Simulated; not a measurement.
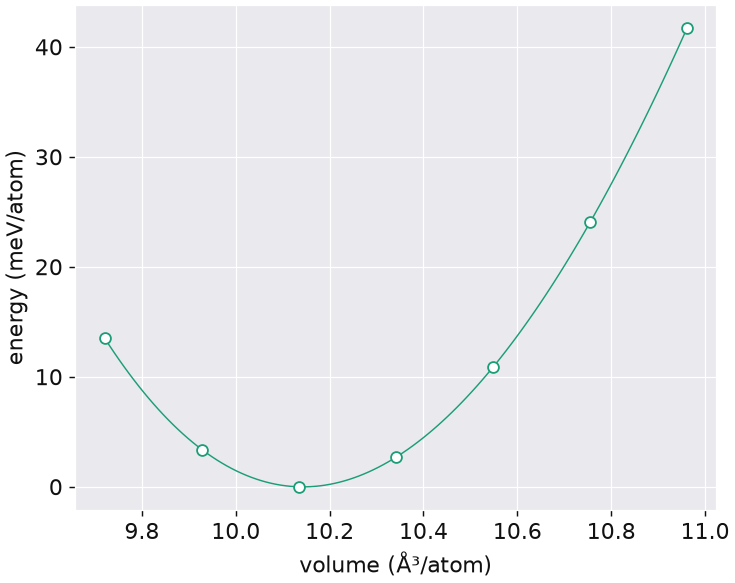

The figure shows the energy against volume for SiC, space group P6_3mc (No. 186).

The given structure:
```xyz
4
Lattice="3.0760 0.0000 0.0000 -1.5380 2.6639 0.0000 0.0000 0.0000 5.0480" Properties=species:S:1:pos:R:3 pbc="T T T"
Si    1.5380    0.8880    2.5240
Si    0.0000    1.7759    0.0000
C     1.5380    0.8880    4.4675
C     0.0000    1.7759    1.9435
```

Computed with an electronic-structure code: plane-wave DFT, no spin polarisation; energies at scaled volumes of the given cell, shape and fractions fixed, counted from the fit's minimum, third-order Birch-Murnaghan fit. Level: LDA.

| setting | value |
| --- | --- |
| k mesh | 10×10×5 |
| occupations | Fermi–Dirac |
| smearing width | 0.05 eV |
| potentials | JTH PAW LDA |
| wave cutoff | 780 eV |
| density cutoff | 3900 eV |

### What equilibrium volume and bulk modulus follow from the curve?

A third-order Birch–Murnaghan fit gives V0 = 10.14 Å³/atom, B0 = 230 GPa and B′ = 3.9.

Keep in mind: shape and atomic fractions are frozen while scaling, which makes layered, chain and framework solids too stiff.

The computed values:

| volume (Å³/atom) | energy (meV/atom) |
| --- | --- |
| 9.72 | 13.51 |
| 9.93 | 3.40 |
| 10.13 | 0.00 |
| 10.34 | 2.69 |
| 10.55 | 10.88 |
| 10.75 | 24.05 |
| 10.96 | 41.73 |

The LDA equation of state behind this (4 atoms in its input) needed 17 s of wall time on 2 threads of Intel Xeon at 2.6 GHz (Ice Lake). The host was shared, so the time is rough. The program was a development build.
